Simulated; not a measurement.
Ba: geometry relaxation

System: Ba (1 atom in the cell).
Method: DFT PBEsol, scalar-relativistic, plane waves, PAW, no spin polarisation.

The structure derives from an entry of the Crystallography Open Database.

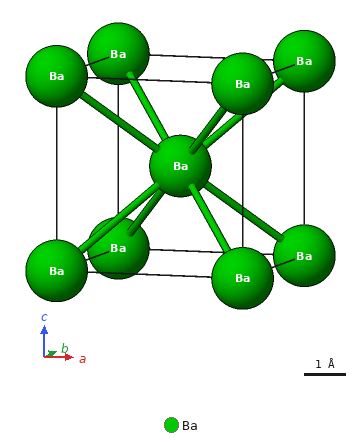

Fig. 1: The starting structure (ball-and-stick view of the cell 2 times as large as that of the calculation, set on its symmetry axes, seen slightly off an axis).

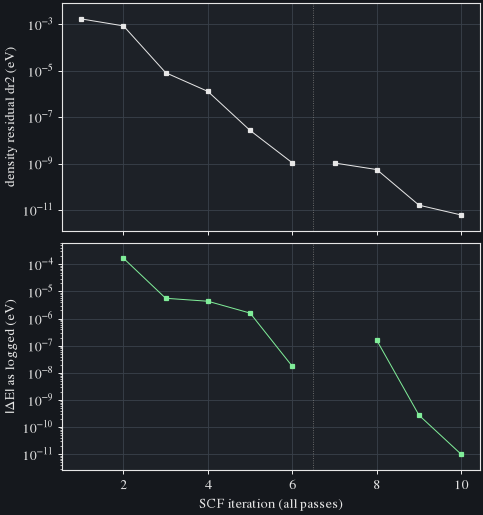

Fig. 2: Convergence of the self-consistent field: density residual dr2 and size of the energy change against the SCF iteration. The dotted lines part the SCF passes of the relaxation: geometry steps, rejected trials and re-solves on a re-selected basis. The passes take 6 and 4 iterations.

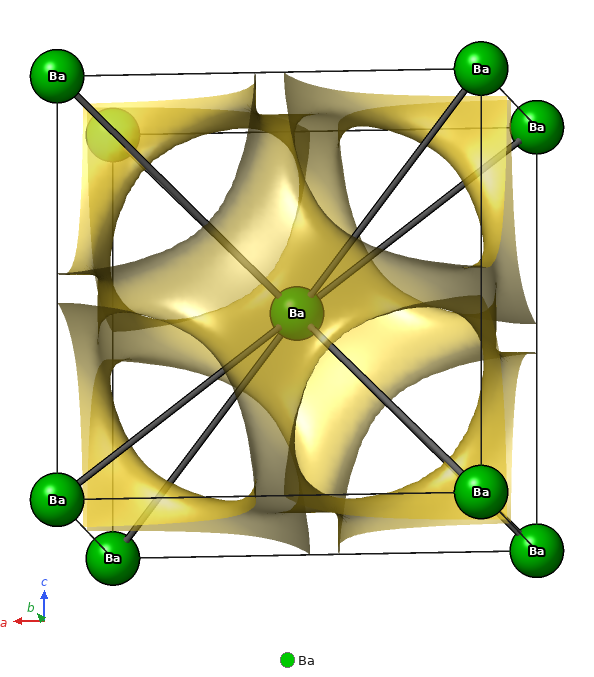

Fig. 3: Isosurface of the ELF at 0.4 (yellow), seen at an oblique angle. Only the valence region is drawn (cores and ρ < 0.01 e/Å³ removed). Sticks mark near contacts. The outline is the cell set on symmetry axes. The ELF exceeds this value in one network that runs through the whole crystal, counted in one cell of 2 atoms. Profiles from the grid: Ba–Ba (4.22 Å): the ELF is about 0.10 at the midpoint (no localised pair between them). In a PAW calculation such maps are meaningful between the atoms, not at the nuclei.

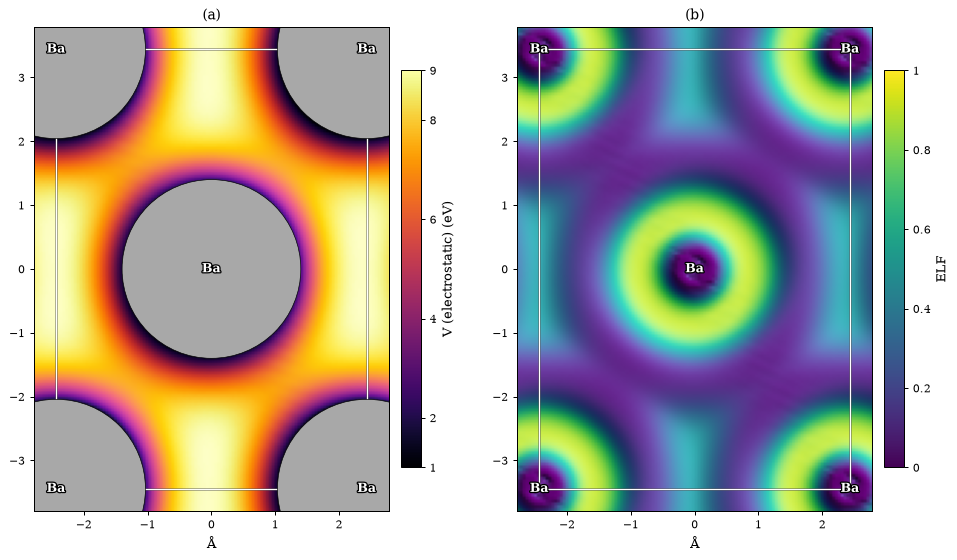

Fig. 4: (a) electrostatic potential (local pseudopotential plus Hartree) felt by an electron; (b) ELF on the (011̄) plane of the conventional cell. Grey discs, where drawn, cover atomic cores. The plane passes through Ba nuclei. Ba–Ba (4.22 Å): the ELF is about 0.10 at the midpoint; no shared electron pair. The strong features right at Ba lie inside the PAW spheres (semicore, d or f shells) and say nothing about bonding. Outside the cores the potential energy rises away from the atoms and is highest about 2.5 Å from the nearest atoms; outside the discs it spans about 7 eV, and its zero is arbitrary.

The input that produced these results follows, with the program's output.

## Input
```yaml
crystal:
  lattice:
    - [-2.434326171, 2.434326171, 2.434326171]
    - [2.434326171, -2.434326171, 2.434326171]
    - [2.434326171, 2.434326171, -2.434326171]
  atoms:
    - { symbol: Ba, position: [0.0, 0.0, 0.0] }
basis:
  ecutwfc: 420
kpoints:
  mp_grid: { grid: [12, 12, 12] }
hamiltonian:
  xc: pbesol
scf:
  occupations: { method: gaussian, width: 0.1 }
output:
  forces: true
  stress: true
  eigenvalues: true
  write_density: true
  write_potential: true
  elf: true
  volumetric_format: npy
relax:
  adjacent_minimum: "off"
  f_tol: 0.005
  max_steps: 80
  cell: { stress_tol: 0.05 }
```

Launch command:
```bash
dft run input.yaml --threads 4 --pin off --max-ram 9216MiB --backend cpu --events-out ev --progress --plain --runs-dir out
```

## Log
```
Engine: dft, aarch64-unknown-linux-gnu
Pseudopotentials: kind: paw
Pseudopotential: Ba, paw, valence charge 10, recommended cutoff 420 eV (normal), Ba.paw
Functional definition: PBEsol
  exchange = pbesol_x
  correlation = pbesol_c
Crystal: 1 atoms, lattice volume = 57.703 Å³
Basis set: ecut = 420 eV, 1157 PW (Γ), exchange–correlation on 60×60×60 points (8 copies of the dense FFT grid, shifted against one another)
Bands: 9, of which v1, the nominal top of the filled ones, is band 5 counted from 1 (4 counted from 0)
Symmetry: 48 space group operations
Space group: Im-3m (ITA 229), of the structure as read, at distance tolerance 3.9e-5 Å
k-points: 72 of 1728
Non-local potential: Ba, projectors of the file, l = 0: 3, l = 1: 2, l = 2: 2, l = 3: 2
PAW form: soft (Blöchl's): semilocal exchange-correlation on the pseudo side does not see the compensation charge
PAW frozen core: Ba, regenerated for the run's functional, and the local potential with it (the file was generated under x = pbe(κ = 0.804, μ = 0.2195149727645171), c = pbe(β = 0.06672455060314922))
PAW one-centre angular grid: Ba, 194 points (default); XC on 64 Gauss nodes
Initial density: superposition of atomic densities (neutral atoms: chi_scale 0, normalization atom), corrected by the library's trained network
Initial wavefunctions: pseudopotential atomic-orbital guess
Functional: x = pbesol(κ = 0.804, μ = 0.12345679012345678), c = pbesol(β = 0.046)
SCF iter   1: F=—  HF=-5862.612729 eV  |F-HF|=—  |Δ(HF+E_count)|=         —  Δρ=1.78e-3  dr2=1.71e-3  ethr=1.77e-3  ⟨swp⟩=7.6  Hψ=6387  notcnv=0
preconditioner: auto → Kerker (q_TF=auto, 2.037 Å⁻¹)  [metal: Δε(μ)=0.019 eV  Ē_g=2.919 eV  σ=0.100 eV  W_gap=0.11  n_scr=12 (ndim 8)  ℏωp=6.9 eV  f_vac=0.000  D(μ)=1.27/eV (n_scr^D=12)]
SCF iter   2: F=—  HF=-5862.612897 eV  |F-HF|=—  |Δ(HF+E_count)|=   1.68e-4  Δρ=1.14e-3  dr2=8.56e-4  ethr=1.71e-5  ⟨swp⟩=2.1  Hψ=1445  notcnv=0
SCF iter   3: F=—  HF=-5862.612903 eV  |F-HF|=—  |Δ(HF+E_count)|=   5.62e-6  Δρ=1.41e-4  dr2=8.21e-6  ethr=8.56e-6  ⟨swp⟩=2.8  Hψ=914  notcnv=0
SCF iter   4: F=—  HF=-5862.612907 eV  |F-HF|=—  |Δ(HF+E_count)|=   4.37e-6  Δρ=6.37e-5  dr2=1.28e-6  ethr=8.21e-8  ⟨swp⟩=2.5  Hψ=1015  notcnv=0
iter 5 did not close the SCF: its close was put off for the readings that it lacked (scf_convergence_deferred on its scf_iter line)
SCF iter   5: F=-5862.612909 eV  HF=-5862.612909 eV  |F-HF|=1.63e-8  |Δ(HF+E_count)|=   1.60e-6  Δρ=6.48e-6  dr2=2.66e-8  ethr=1.28e-8  ⟨swp⟩=2.9  Hψ=1002  notcnv=0
SCF iter   6: F=-5862.612909 eV  HF=-5862.612909 eV  |F-HF|=5.65e-10  |Δ(HF+E_count)|=   1.74e-8  Δρ=1.27e-6  dr2=1.07e-9  ethr=2.66e-10  ⟨swp⟩=6.2  Hψ=3900  notcnv=0
SCF 1 converged in 6 iterations: F = -5862.612909 eV  dr2 = 1.07e-9
  greatest PAW one-centre occupation: 0.960 electrons in one spin orbital (limit 2), on the Ba atom at site 0 (counted from 0), in its partial waves of l = 0
relax step   1: F+E_penalty+E_count = -5862.61290859 eV  Δ(F+E_penalty+E_count) = +0.000e0 eV  max|allowed force component| = 0.000e0 eV/Å  Δτ_max = 0.0000 Å  P = +0.041 GPa  Ω = 57.703 Å³  (6 SCF iters, dr2 threshold 1.00e-7 eV, accepted)
Initial density: handed on by an earlier stage of this run
Initial wavefunctions: pseudopotential atomic-orbital guess (no wavefunctions were taken with the density)
iter 1 solved again at ethr=3.68e-8 eV; its pass at ethr=3.10e-3 eV (dr2=3.68e-6 eV) is discarded
SCF iter   1: F=—  HF=-5862.612909 eV  |F-HF|=—  |Δ(HF+E_count)|=         —  Δρ=1.23e-6  dr2=1.05e-9  ethr=3.68e-8  ⟨swp⟩=3.1  Hψ=8449  notcnv=0
preconditioner: auto → Kerker (q_TF=auto, 2.037 Å⁻¹)  [metal: Δε(μ)=0.025 eV  Ē_g=2.915 eV  σ=0.100 eV  W_gap=0.14  n_scr=12 (ndim 8)  ℏωp=6.9 eV  f_vac=0.000  D(μ)=1.28/eV (n_scr^D=12)]
SCF iter   2: F=—  HF=-5862.612909 eV  |F-HF|=—  |Δ(HF+E_count)|=   1.59e-7  Δρ=8.72e-7  dr2=5.49e-10  ethr=1.05e-11  ⟨swp⟩=2.9  Hψ=1164  notcnv=0
SCF iter   3: F=—  HF=-5862.612909 eV  |F-HF|=—  |Δ(HF+E_count)|=  2.76e-10  Δρ=2.31e-7  dr2=1.60e-11  ethr=5.49e-12  ⟨swp⟩=2.9  Hψ=964  notcnv=0
SCF iter   4: F=-5862.612909 eV  HF=-5862.612909 eV  |F-HF|=3.64e-12  |Δ(HF+E_count)|=  1.00e-11  Δρ=1.43e-7  dr2=6.04e-12  ethr=1.00e-12  ⟨swp⟩=6.0  Hψ=3251  notcnv=0
SCF 2 converged in 4 iterations: F = -5862.612909 eV  dr2 = 6.04e-12
relax step   2: F+E_penalty+E_count = -5862.61290859 eV  Δ(F+E_penalty+E_count) = -1.000e-10 eV  max|allowed force component| = 0.000e0 eV/Å  Δτ_max = 0.0000 Å  P = +0.041 GPa  Ω = 57.703 Å³  stress off target by 4.11e-2 GPa  SCF on the basis re-selected at this cell (its energy is not comparable with the rows above)  (4 SCF iters)
basis re-selected at this cell: Δ(F+E_penalty+E_count) = -1.000e-10 eV, ΔP = +0.000 GPa vs the last step (what re-selecting the basis moved, of the pressure what is left beyond the Pulay correction that the steps carried, after the strain that the cell walked since its last selection, with what the two solves' SCF thresholds leave and, on support functions, any second-order correction that the steps lacked; it is no measure of the basis error at this ecutwfc). This SCF's stress stands 4.11e-2 GPa from its target on what of the cell is left free (relax.cell.stress_tol is 5.00e-2 GPa) and its largest allowed force component is 0.00e0 eV/Å (relax.f_tol is 5.00e-3 eV/Å): within both
SCF converged after 4 iterations
Free energy (F): -5862.612909 eV
Harris-Foulkes:  -5862.612909 eV  (|F-HF|=3.64e-12)
Internal energy: -5862.606495 eV  (E = F + TS)
E sigma→0 (E₀):  -5862.609702 eV
Entropy (-TS):   -0.006414 eV (-6.414 meV/atom)
Fermi energy:    6.396914 eV
--- Per-component energies (eV) ---
  E_band       = -77.772301
  E_kinetic    = 166.966708
  E_local      = -355.827642  (includes V_loc(G=0)·N_el)
  E_nonlocal   = 58.563140
  E_hartree    = 111.591902
  E_xc         = -165.355429
  E_vxc        = -133.655003  (∫ρ·V_xc dr)
  E_paw        = -5140.522303  (= ΣΔE_a)
  E_vpaw       = -37.003291  (= ΣTr[D̂ρ^β])
  E_aug_tail   = -0.000002  (compensation charges beyond the density's cutoff)
  E_ewald      = -538.174302
  E_core_change = 0.151433  (= ΣΔE_core)
  E_smearing   = -0.006414  (= −TS)
  E_closure    = -0.000000  (closes the sum)
  Σ components = -5862.612909   (vs F -5862.612909, Δ=0.00e0)
--- Forces (eV/Å), atoms counted from 1 ---
  atom   1  Ba     0.00000000    -0.00000000    -0.00000000
  max |Σ_I F_I| component: 1.75e-32 eV/Å
--- Stress (GPa, compression-positive) ---
        0.041092       0.000000       0.000000
        0.000000       0.041092      -0.000000
       -0.000000      -0.000000       0.041092
  P = ⅓ Tr σ = 0.0411 GPa (0.411 kbar)
--- Band table (eV; the first three rows and the last of 72) ---
  k-point 0: bands = ["-22.3044", "-7.1715", "-7.1715", "-7.1715", "3.6045", "8.3211", "8.3211", "8.3211", "9.8793"]
  k-point 1: bands = ["-22.3002", "-7.2165", "-7.1850", "-7.1718", "3.7496", "8.1937", "8.2464", "8.4597", "9.6321"]
  k-point 2: bands = ["-22.2885", "-7.3364", "-7.2215", "-7.1728", "4.1511", "7.8986", "7.9538", "8.8669", "9.4499"]
  k-point 71: bands = ["-22.1939", "-7.5933", "-7.5933", "-7.5933", "5.7429", "5.7429", "10.7436", "10.7436", "10.7436"]
--- Relaxed structure (1 steps of the walk, 1 accepted, 1 SCFs on fresh bases) ---
  F+E_penalty+E_count = -5862.61290859 eV   max|allowed force component| = 0.000e0 eV/Å   (the final SCF, on the basis selected at the relaxed cell)
  cell:  # Å, volume = 57.7027 Å³
    - [-2.434326171, 2.434326171, 2.434326171]
    - [2.434326171, -2.434326171, 2.434326171]
    - [2.434326171, 2.434326171, -2.434326171]
  atoms:
    - { symbol: Ba, position: [0.0, 0.0, 0.0] }
```

## Trajectory as extended XYZ (Å, eV, eV/Å), 2 frames, from step=1 to step=2
```
1
Lattice="-2.4343 2.4343 2.4343 2.4343 -2.4343 2.4343 2.4343 2.4343 -2.4343" Properties=species:S:1:pos:R:3:forces:R:3 step=1 energy=-5862.61291 pressure_GPa=0.04
Ba    0.0000    0.0000    0.0000    0.0000   0.0000   0.0000
1
Lattice="-2.4343 2.4343 2.4343 2.4343 -2.4343 2.4343 2.4343 2.4343 -2.4343" Properties=species:S:1:pos:R:3:forces:R:3 step=2 energy=-5862.61291 pressure_GPa=0.04
Ba    0.0000    0.0000    0.0000    0.0000   0.0000   0.0000
```

## Summary

- outcome: converged
- space group (tolerance 0.01 Å): Im-3m (229)
- electrons treated: 10
- free energy: −5862.6129 eV
- Fermi energy: 6.397 eV
- gap on the k-point mesh: none (metallic)
- pressure: 0.04 GPa
- final volume: 57.70 Å³
- largest force (length of the vector) at the end: under 0.001 eV/Å
- final cell: a = 4.216 Å, b = 4.216 Å, c = 4.216 Å, α = 109.47°, β = 109.47°, γ = 109.47°
- hardware: 4 threads of Arm Neoverse V1, 24 GiB of memory available, shared host
- wall time: 1.7 s (CPU time 5.8 s)
- peak memory: 0.36 GiB
